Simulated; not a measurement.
**Geometry relaxation of Si25C24 (part 1 of 3)**

System: Si25C24 (defect cell, 49 atoms in the cell).
Method: DFT PBE, scalar-relativistic, plane waves, PAW, spin-polarised.

The structure derives from an entry of the Crystallography Open Database.

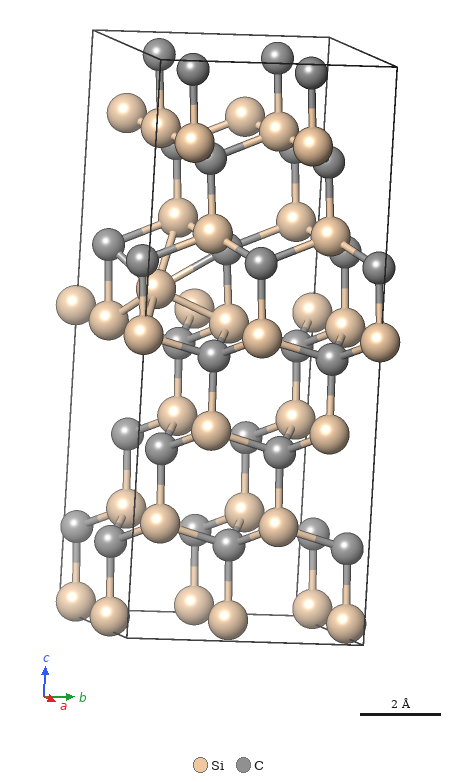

Fig. 1: The input geometry (ball-and-stick view of the cell of the calculation, seen slightly off an axis). An atom can appear more than once, as a periodic image.

## Results in brief

- outcome: converged
- electrons treated: 196
- free energy: −21917.4535 eV
- Fermi energy: 11.890 eV
- net moment of the cell: 0.49 μB
- integrated absolute moment: 0.54 μB
- final volume: 496.61 Å³
- largest force (length of the vector) at the end: 0.017 eV/Å
- hardware: 4 threads of Arm Neoverse V1, 24 GiB of memory available, shared host
- wall time: 2 min (CPU time 8 min)
- peak memory: 2.4 GiB

## Remarks

The k-point mesh may be coarse for a cell of this size, so the results may not be converged.

## Input
```yaml
crystal:
  lattice:
    - [-6.1556, 0.0, 0.0]
    - [-3.0778, -5.335, 0.0]
    - [-3.0778, 0.0, 15.1219]
  atoms:
    - { symbol: Si, position: [0.98735, 0.1673, 0.858] }
    - { symbol: Si, position: [0.48735, 0.1673, 0.858] }
    - { symbol: Si, position: [0.98735, 0.6673, 0.858] }
    - { symbol: Si, position: [0.48735, 0.6673, 0.858] }
    - { symbol: Si, position: [0.90465, 0.8327, 0.358] }
    - { symbol: Si, position: [0.40465, 0.8327, 0.358] }
    - { symbol: Si, position: [0.90465, 0.3327, 0.358] }
    - { symbol: Si, position: [0.40465, 0.3327, 0.358] }
    - { symbol: Si, position: [0.9876, 0.5007, 0.5241] }
    - { symbol: Si, position: [0.4811991997, 0.5052433019, 0.5237647528], spin: 0.5 }
    - { symbol: Si, position: [0.9977093081, -0.0033730438, 0.5241408638] }
    - { symbol: Si, position: [0.4970687838, -0.0076443831, 0.523618748], spin: 0.5 }
    - { symbol: Si, position: [0.7383, 0.4993, 0.0241] }
    - { symbol: Si, position: [0.2383, 0.4993, 0.0241] }
    - { symbol: Si, position: [0.7383, 0.9993, 0.0241] }
    - { symbol: Si, position: [0.2383, 0.9993, 0.0241] }
    - { symbol: Si, position: [0.7305954544, 0.8398825835, 0.6913906508] }
    - { symbol: Si, position: [0.23653, 0.8357, 0.69124] }
    - { symbol: Si, position: [0.7456465843, 0.3374182627, 0.6904815457] }
    - { symbol: Si, position: [0.234208262, 0.3364303656, 0.6920285758] }
    - { symbol: Si, position: [0.82223, 0.1643, 0.19124] }
    - { symbol: Si, position: [0.32223, 0.1643, 0.19124] }
    - { symbol: Si, position: [0.82223, 0.6643, 0.19124] }
    - { symbol: Si, position: [0.32223, 0.6643, 0.19124] }
    - { symbol: C, position: [0.92685, 0.496, 0.6503] }
    - { symbol: C, position: [0.4372107808, 0.4893565184, 0.6502971885], spin: 0.5 }
    - { symbol: C, position: [0.9286878699, 0.9932399344, 0.6488951189] }
    - { symbol: C, position: [0.4386541153, 0.9905954851, 0.6514061097], spin: 0.5 }
    - { symbol: C, position: [0.67285, 0.504, 0.1503] }
    - { symbol: C, position: [0.17285, 0.504, 0.1503] }
    - { symbol: C, position: [0.67285, 0.004, 0.1503] }
    - { symbol: C, position: [0.17285, 0.004, 0.1503] }
    - { symbol: C, position: [0.92915, 0.16, 0.9817] }
    - { symbol: C, position: [0.42915, 0.16, 0.9817] }
    - { symbol: C, position: [0.92915, 0.66, 0.9817] }
    - { symbol: C, position: [0.42915, 0.66, 0.9817] }
    - { symbol: C, position: [0.8305958669, 0.8474024592, 0.4838369563] }
    - { symbol: C, position: [0.33915, 0.84, 0.4817] }
    - { symbol: C, position: [0.8372409281, 0.3453114292, 0.483549648] }
    - { symbol: C, position: [0.3441784019, 0.3392321917, 0.480404491] }
    - { symbol: C, position: [0.6771, 0.829, 0.8168] }
    - { symbol: C, position: [0.1771, 0.829, 0.8168] }
    - { symbol: C, position: [0.6771, 0.329, 0.8168] }
    - { symbol: C, position: [0.1771, 0.329, 0.8168] }
    - { symbol: C, position: [0.7561, 0.171, 0.3168] }
    - { symbol: C, position: [0.2561, 0.171, 0.3168] }
    - { symbol: C, position: [0.7561, 0.671, 0.3168] }
    - { symbol: C, position: [0.2561, 0.671, 0.3168] }
    - { symbol: Si, position: [0.5893072592, 0.1573901811, 0.5845416918], spin: 0.5 }
magnetization:
  spin_polarized: true
basis:
  ecutwfc: 420
  fft_grid_basis: typed
kpoints:
  mp_grid: { grid: [2, 2, 2] }
hamiltonian:
  xc: pbe
  pseudopotentials: { kind: paw }
scf:
  occupations: { method: gaussian, width: 0.05 }
output:
  forces: true
  stress: false
  eigenvalues: false
  bader: false
  write_density: false
  volumetric_format: npy
  populations: true
relax:
  adjacent_minimum: "off"
  max_steps: 30
  f_tol: 0.05
```

Command:
```bash
dft run input.yaml --threads 4 --pin off --max-ram 10240MiB --backend cpu --events-out ev --progress --plain --runs-dir out
```

## Output
```
settings of this run that can trade accuracy for cost: output.eigenvalues: false. Do not mix this run's numbers with those of runs without the same settings; the input reference describes each key
Engine: dft, aarch64-unknown-linux-gnu
Pseudopotentials: kind: paw
Pseudopotential: Si, paw, valence charge 4, recommended cutoff 420 eV (normal), Si.paw
Pseudopotential: C, paw, valence charge 4, recommended cutoff 420 eV (normal), C.paw
Functional definition: PBE
  parameter kappa = 0.804
  parameter beta = 0.06672455060314922
  exchange = pbe_x(kappa = kappa, mu = beta*pi^2/3)
  correlation = pbe_c(beta = beta)
Crystal: 49 atoms, lattice volume = 496.605 Å³
Basis set: ecut = 420 eV, 9737 PW (Γ), exchange–correlation on 90×90×216 points (8 copies of the dense FFT grid, shifted against one another)
Bands: 149, of which v1, the nominal top of the filled ones, is band 98 counted from 1 (97 counted from 0)
Symmetry: 1 space group operations
Space group: P1 (ITA 1), of the structure as read, at distance tolerance 7.9e-5 Å
Magnetic group: BNS 1.1 (UNI 1), of the structure as read, at distance tolerance 7.9e-5 Å
k-points: 8
Non-local potential: Si, projectors of the file, l = 0: 2, l = 1: 2, l = 2: 2
Non-local potential: C, projectors of the file, l = 0: 2, l = 1: 2, l = 2: 1
PAW form: soft (Blöchl's): semilocal exchange-correlation on the pseudo side does not see the compensation charge
PAW one-centre angular grid: Si, 110 points (default); XC on 64 Gauss nodes
PAW one-centre angular grid: C, 110 points (default); XC on 64 Gauss nodes
Initial density: superposition of atomic densities (chi_scale 0.1, normalization cell)
Starting moments: Σ|m| = 2.5 μB on 5 of 49 sites
Initial wavefunctions: pseudopotential atomic-orbital guess
Functional: x = pbe(κ = 0.804, μ = 0.2195149727645171), c = pbe(β = 0.06672455060314922)
SCF iter   1: F=—  HF=-21954.014871 eV  |F-HF|=—  |Δ(HF+E_count)|=         —  Δρ=7.69e-2 (↑7.53e-2 ↓7.69e-2)  dr2=1.42e2  dr2_m=1.97e-1  M=0.508 μB ∫|m|=0.706 μB  β_m=0.30  ethr=3.10e-3  ⟨swp⟩=6.0  Hψ=11036  notcnv=0  defer=325
preconditioner: auto → Resta (q_TF=auto, 2.337 Å⁻¹)  ε∞=4.3  [insulator: Δε(μ)=0.083 eV  Ē_g=12.887 eV  σ=0.050 eV  W_gap=0.76  n_scr=102 (ndim 8)  ℏωp=23.3 eV  f_vac=0.000  D(μ)=3.07/eV (n_scr^D=4)  ε∞_Penn≈4.3]
spin=Collinear: Resta preconditioning applied to the charge; magnetization (m = ρ↑ − ρ↓) channel mixes plain (no charge-response kernel on spin).
SCF iter   2: F=—  HF=-21924.028585 eV  |F-HF|=—  |Δ(HF+E_count)|=    3.00e1  Δρ=4.25e-2 (↑4.11e-2 ↓4.25e-2)  dr2=4.20e1  dr2_m=1.13e-1  M=0.467 μB ∫|m|=0.607 μB  β_m=0.30  ethr=3.10e-3  ⟨swp⟩=3.0  Hψ=4500  notcnv=0  defer=709
preconditioner: auto → Kerker (q_TF=auto, 2.337 Å⁻¹)  [metal: Δε(μ)=0.034 eV  Ē_g=12.473 eV  σ=0.050 eV  W_gap=0.36  n_scr=102 (ndim 8)  ℏωp=23.3 eV  f_vac=0.000  D(μ)=6.70/eV (n_scr^D=32)]
spin=Collinear: Kerker preconditioning applied to the charge; magnetization (m = ρ↑ − ρ↓) channel mixes plain (no charge-response kernel on spin).
SCF iter   3: F=—  HF=-21912.423464 eV  |F-HF|=—  |Δ(HF+E_count)|=    1.16e1  Δρ=1.55e-2 (↑1.54e-2 ↓1.55e-2)  dr2=3.82e0  dr2_m=7.81e-2  M=0.304 μB ∫|m|=0.466 μB  β_m=0.30  ethr=3.10e-3  ⟨swp⟩=3.6  Hψ=3698  notcnv=0  defer=706
SCF iter   4: F=—  HF=-21912.047849 eV  |F-HF|=—  |Δ(HF+E_count)|=   3.76e-1  Δρ=7.63e-3 (↑7.63e-3 ↓7.24e-3)  dr2=1.12e0  dr2_m=4.26e-2  M=0.301 μB ∫|m|=0.425 μB  β_m=0.30  ethr=1.95e-3  ⟨swp⟩=1.4  Hψ=2779  notcnv=0  defer=707
SCF iter   5: F=—  HF=-21912.007223 eV  |F-HF|=—  |Δ(HF+E_count)|=   4.06e-2  Δρ=2.93e-3 (↑2.93e-3 ↓2.81e-3)  dr2=2.38e-1  dr2_m=2.31e-2  M=0.300 μB ∫|m|=0.395 μB  β_m=0.30  ethr=5.74e-4  ⟨swp⟩=3.2  Hψ=3283  notcnv=0  defer=708
SCF iter   6: F=—  HF=-21912.014397 eV  |F-HF|=—  |Δ(HF+E_count)|=   7.17e-3  Δρ=1.94e-3 (↑1.94e-3 ↓1.85e-3)  dr2=9.87e-2  dr2_m=1.30e-2  M=0.296 μB ∫|m|=0.372 μB  β_m=0.30  ethr=1.21e-4  ⟨swp⟩=2.0  Hψ=1718  notcnv=0  defer=708
SCF iter   7: F=—  HF=-21912.019563 eV  |F-HF|=—  |Δ(HF+E_count)|=   5.17e-3  Δρ=1.36e-3 (↑1.34e-3 ↓1.36e-3)  dr2=2.63e-2  dr2_m=7.28e-3  M=0.288 μB ∫|m|=0.351 μB  β_m=0.30  ethr=5.03e-5  ⟨swp⟩=2.0  Hψ=1714  notcnv=0  defer=708
Mixer restart at iter 7: flushing history
spin-set hold released at iteration 7 (site moments contracting): the magnetisation degrees of freedom join the quasi-Newton model from the next iteration; the mixer history was flushed
SCF iter   8: F=—  HF=-21912.021678 eV  |F-HF|=—  |Δ(HF+E_count)|=   2.12e-3  Δρ=1.01e-3 (↑1.01e-3 ↓1.00e-3)  dr2=1.88e-2  dr2_m=4.11e-3  M=0.289 μB ∫|m|=0.342 μB  β_m=0.65  ethr=1.34e-5  ⟨swp⟩=1.1  Hψ=2386  notcnv=0  defer=708
SCF iter   9: F=—  HF=-21912.024797 eV  |F-HF|=—  |Δ(HF+E_count)|=   3.12e-3  Δρ=1.44e-4 (↑1.24e-4 ↓1.44e-4)  dr2=5.23e-3  dr2_m=2.97e-5  M=0.297 μB ∫|m|=0.331 μB  β_m=0.78  ethr=9.57e-6  ⟨swp⟩=2.0  Hψ=3108  notcnv=0  defer=708
SCF iter  10: F=—  HF=-21912.024479 eV  |F-HF|=—  |Δ(HF+E_count)|=   3.18e-4  Δρ=1.01e-4 (↑8.63e-5 ↓1.01e-4)  dr2=1.59e-3  dr2_m=2.24e-5  M=0.306 μB ∫|m|=0.342 μB  β_m=0.87  ethr=2.67e-6  ⟨swp⟩=1.3  Hψ=2101  notcnv=0  defer=708
SCF iter  11: F=—  HF=-21912.024346 eV  |F-HF|=—  |Δ(HF+E_count)|=   1.33e-4  Δρ=5.65e-5 (↑4.99e-5 ↓5.65e-5)  dr2=1.86e-4  dr2_m=8.50e-6  M=0.310 μB ∫|m|=0.348 μB  β_m=0.88  ethr=8.10e-7  ⟨swp⟩=1.9  Hψ=1952  notcnv=0  defer=708
SCF iter  12: F=—  HF=-21912.024338 eV  |F-HF|=—  |Δ(HF+E_count)|=   7.84e-6  Δρ=1.90e-5 (↑1.90e-5 ↓1.68e-5)  dr2=3.01e-5  dr2_m=9.95e-7  M=0.309 μB ∫|m|=0.346 μB  β_m=0.94  ethr=3.19e-8  ⟨swp⟩=1.9  Hψ=6142  notcnv=0
SCF iter  13: F=-21912.024328 eV  HF=-21912.024339 eV  |F-HF|=1.17e-5  |Δ(HF+E_count)|=   1.23e-6  Δρ=7.39e-6 (↑7.27e-6 ↓7.39e-6)  dr2=1.28e-5  dr2_m=1.06e-7  M=0.306 μB ∫|m|=0.342 μB  ethr=1.54e-8  ⟨swp⟩=3.0  Hψ=5584  notcnv=0
SCF 1 converged in 13 iterations: F = -21912.024328 eV  dr2 = 1.28e-5
  greatest PAW one-centre occupation: 0.802 electrons in one spin orbital (limit 2), on the Si atom at site 48 (counted from 0), in its partial waves of l = 0
relax step   1: F+E_penalty+E_count = -21912.02432763 eV  Δ(F+E_penalty+E_count) = +0.000e0 eV  max|allowed force component| = 1.207e1 eV/Å  Δτ_max = 0.0000 Å  (13 SCF iters, dr2 threshold 6.25e-5 eV, accepted)
Initial density: handed on by an earlier stage of this run
Starting moments: Σ|m| = 2.5 μB on 5 of 49 sites; this step starts from the density that it was given
Initial wavefunctions: those handed on with the density
iter 1 solved again at ethr=4.32e-4 eV; its pass at ethr=3.10e-3 eV (dr2=8.48e-1 eV) is discarded
SCF iter   1: F=—  HF=-21915.834334 eV  |F-HF|=—  |Δ(HF+E_count)|=         —  Δρ=5.60e-3 (↑5.28e-3 ↓5.60e-3)  dr2=8.31e-1  dr2_m=1.22e-3  M=0.363 μB ∫|m|=0.408 μB  β_m=0.30  ethr=4.32e-4  ⟨swp⟩=1.0  Hψ=9428  notcnv=0  defer=719
preconditioner: auto → Kerker (q_TF=auto, 2.337 Å⁻¹)  [metal: Δε(μ)=0.029 eV  Ē_g=12.024 eV  σ=0.050 eV  W_gap=0.31  n_scr=102 (ndim 8)  ℏωp=23.3 eV  f_vac=0.000  D(μ)=6.55/eV (n_scr^D=32)]
spin=Collinear: Kerker preconditioning applied to the charge; magnetization (m = ρ↑ − ρ↓) channel mixes plain (no charge-response kernel on spin).
SCF iter   2: F=—  HF=-21915.734462 eV  |F-HF|=—  |Δ(HF+E_count)|=   9.99e-2  Δρ=4.00e-3 (↑3.76e-3 ↓4.00e-3)  dr2=4.40e-1  dr2_m=6.89e-4  M=0.370 μB ∫|m|=0.412 μB  β_m=0.65  ethr=4.24e-4  ⟨swp⟩=1.2  Hψ=1668  notcnv=0  defer=719
SCF iter   3: F=—  HF=-21915.631216 eV  |F-HF|=—  |Δ(HF+E_count)|=   1.03e-1  Δρ=4.63e-4 (↑4.48e-4 ↓4.63e-4)  dr2=1.51e-2  dr2_m=2.13e-5  M=0.392 μB ∫|m|=0.430 μB  β_m=0.69  ethr=2.25e-4  ⟨swp⟩=3.0  Hψ=3070  notcnv=0  defer=720
SCF iter   4: F=—  HF=-21915.630532 eV  |F-HF|=—  |Δ(HF+E_count)|=   6.83e-4  Δρ=1.92e-4 (↑1.89e-4 ↓1.92e-4)  dr2=5.15e-3  dr2_m=6.47e-6  M=0.400 μB ∫|m|=0.439 μB  β_m=0.84  ethr=7.69e-6  ⟨swp⟩=1.1  Hψ=2386  notcnv=0  defer=720
SCF iter   5: F=—  HF=-21915.630157 eV  |F-HF|=—  |Δ(HF+E_count)|=   3.75e-4  Δρ=7.31e-5 (↑6.79e-5 ↓7.31e-5)  dr2=1.28e-3  dr2_m=8.81e-7  M=0.410 μB ∫|m|=0.452 μB  β_m=0.92  ethr=2.63e-6  ⟨swp⟩=2.7  Hψ=2494  notcnv=0  defer=720
SCF iter   6: F=—  HF=-21915.630026 eV  |F-HF|=—  |Δ(HF+E_count)|=   1.30e-4  Δρ=4.30e-5 (↑4.18e-5 ↓4.30e-5)  dr2=3.51e-4  dr2_m=9.84e-8  M=0.415 μB ∫|m|=0.458 μB  β_m=0.91  ethr=6.55e-7  ⟨swp⟩=2.2  Hψ=2168  notcnv=0  defer=720
SCF iter   7: F=-21915.629944 eV  HF=-21915.629985 eV  |F-HF|=4.09e-5  |Δ(HF+E_count)|=   4.17e-5  Δρ=2.05e-5 (↑1.89e-5 ↓2.05e-5)  dr2=4.94e-5  dr2_m=1.12e-7  M=0.417 μB ∫|m|=0.461 μB  ethr=5.10e-8  ⟨swp⟩=2.1  Hψ=5803  notcnv=0
SCF 2 converged in 7 iterations: F = -21915.629944 eV  dr2 = 4.94e-5
  greatest PAW one-centre occupation: 0.764 electrons in one spin orbital (limit 2), on the Si atom at site 48 (counted from 0), in its partial waves of l = 0
relax step   2: F+E_penalty+E_count = -21915.62994390 eV  Δ(F+E_penalty+E_count) = -3.606e0 eV  max|allowed force component| = 3.922e0 eV/Å  Δτ_max = 0.1508 Å  (7 SCF iters, dr2 threshold 1.00e-4 eV, accepted)
SCF iter   1: F=—  HF=-21917.084300 eV  |F-HF|=—  |Δ(HF+E_count)|=         —  Δρ=3.83e-3 (↑3.60e-3 ↓3.83e-3)  dr2=3.63e-1  dr2_m=1.21e-3  M=0.444 μB ∫|m|=0.499 μB  β_m=0.30  ethr=3.08e-3  ⟨swp⟩=4.0  Hψ=5967  notcnv=0  defer=520
preconditioner: auto → Resta (q_TF=auto, 2.337 Å⁻¹)  ε∞=4.8  [insulator: Δε(μ)=0.091 eV  Ē_g=12.035 eV  σ=0.050 eV  W_gap=0.79  n_scr=102 (ndim 8)  ℏωp=23.3 eV  f_vac=0.000  D(μ)=2.96/eV (n_scr^D=4)  ε∞_Penn≈4.8]
spin=Collinear: Resta preconditioning applied to the charge; magnetization (m = ρ↑ − ρ↓) channel mixes plain (no charge-response kernel on spin).
SCF iter   2: F=—  HF=-21917.018799 eV  |F-HF|=—  |Δ(HF+E_count)|=   6.55e-2  Δρ=2.60e-3 (↑2.41e-3 ↓2.60e-3)  dr2=1.23e-1  dr2_m=7.10e-4  M=0.451 μB ∫|m|=0.503 μB  β_m=0.53  ethr=1.85e-4  ⟨swp⟩=1.0  Hψ=2752  notcnv=0  defer=724
SCF iter   3: F=—  HF=-21916.988852 eV  |F-HF|=—  |Δ(HF+E_count)|=   2.99e-2  Δρ=7.23e-4 (↑6.67e-4 ↓7.23e-4)  dr2=7.72e-3  dr2_m=9.85e-5  M=0.465 μB ∫|m|=0.514 μB  β_m=0.61  ethr=6.26e-5  ⟨swp⟩=2.0  Hψ=3164  notcnv=0  defer=724
SCF iter   4: F=—  HF=-21916.988049 eV  |F-HF|=—  |Δ(HF+E_count)|=   8.03e-4  Δρ=1.71e-4 (↑1.68e-4 ↓1.71e-4)  dr2=4.55e-4  dr2_m=1.28e-5  M=0.472 μB ∫|m|=0.521 μB  β_m=0.69  ethr=3.94e-6  ⟨swp⟩=2.1  Hψ=3399  notcnv=0  defer=725
SCF iter   5: F=—  HF=-21916.988100 eV  |F-HF|=—  |Δ(HF+E_count)|=   5.13e-5  Δρ=5.25e-5 (↑5.08e-5 ↓5.25e-5)  dr2=1.03e-4  dr2_m=2.47e-6  M=0.475 μB ∫|m|=0.524 μB  β_m=0.74  ethr=2.32e-7  ⟨swp⟩=2.3  Hψ=3351  notcnv=0  defer=728
iter 6 did not close the SCF: its close was put off for a magnetic moment that had not settled (scf_convergence_deferred on its scf_iter line)
SCF iter   6: F=-21916.988101 eV  HF=-21916.988108 eV  |F-HF|=7.42e-6  |Δ(HF+E_count)|=   8.14e-6  Δρ=2.08e-5 (↑1.88e-5 ↓2.08e-5)  dr2=1.50e-5  dr2_m=5.56e-7  M=0.476 μB ∫|m|=0.526 μB  β_m=0.78  ethr=5.10e-8  ⟨swp⟩=2.0  Hψ=5705  notcnv=0
SCF iter   7: F=-21916.988111 eV  HF=-21916.988111 eV  |F-HF|=2.72e-7  |Δ(HF+E_count)|=   2.63e-6  Δρ=7.81e-6 (↑7.17e-6 ↓7.81e-6)  dr2=7.94e-7  dr2_m=1.04e-7  M=0.476 μB ∫|m|=0.527 μB  ethr=7.66e-9  ⟨swp⟩=1.0  Hψ=5241  notcnv=0
SCF 3 converged in 7 iterations: F = -21916.988111 eV  dr2 = 7.94e-7
  greatest PAW one-centre occupation: 0.728 electrons in one spin orbital (limit 2), on the Si atom at site 48 (counted from 0), in its partial waves of l = 0
relax step   3: F+E_penalty+E_count = -21916.98811119 eV  Δ(F+E_penalty+E_count) = -1.358e0 eV  max|allowed force component| = 2.203e0 eV/Å  Δτ_max = 0.2000 Å  (7 SCF iters, dr2 threshold 1.00e-4 eV, accepted)
```
